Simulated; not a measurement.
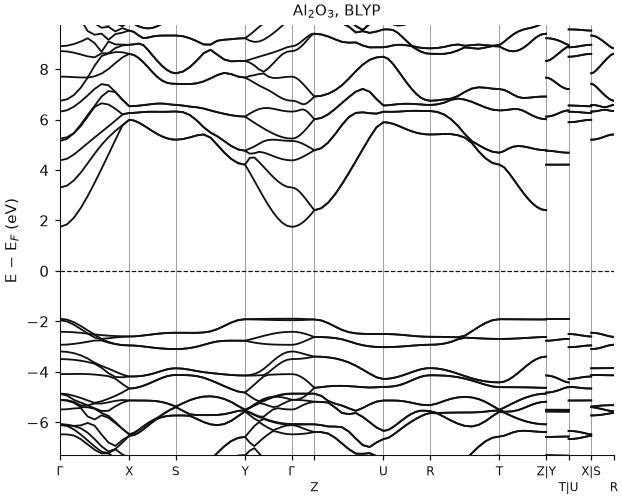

Band structure of Al₂O₃, space group Pnnm, 10 atoms in the cell (a = 4.61 Å, b = 9.56 Å, c = 3.12 Å, α = 90.00°, β = 90.00°, γ = 90.00°). Computed with an electronic-structure code: BLYP, built-in PAW, no spin polarisation, no spin-orbit coupling, 5×3×7 k mesh, 420 eV cutoff. Energies are counted from the Fermi level.

A wide-gap semiconductor or insulator. The gap along this path is 3.64 eV and direct: both edges lie at Γ. At Y the top valence band lies only 0.02 eV lower. The top valence level at Γ is a single band, not degenerate (spin aside). The next level lies only 0.06 eV lower. The top valence band spans 0.7 eV and the lowest conduction band 4.2 eV. The direct gaps are 8.40 eV at U, 8.59 eV at X and 3.64 eV at Γ.

The PAW data sets were made with another functional. LDA, GGA and most meta-GGA functionals understate gaps. The usual form of Al2O3 is corundum. In reduced coordinates of the cell that was run, X is (0, 0, 0.5), S is (0.5, 0, 0.5), Y is (0.5, 0, 0), Z is (0, 0.5, 0), U is (0, 0.5, 0.5), R is (0.5, 0.5, 0.5) and T is (0.5, 0.5, 0).

Time and hardware: a run of the BLYP band structure behind this (10 atoms in its input) needed 8.5 s on 4 threads of Arm Neoverse V2, with a peak memory of 0.64 GiB. Command: `dft run input.yaml --threads 4 --pin off --max-ram 11264MiB --backend cpu --events-out ev --progress --plain --runs-dir out`. The host was shared, and the program was a development build.
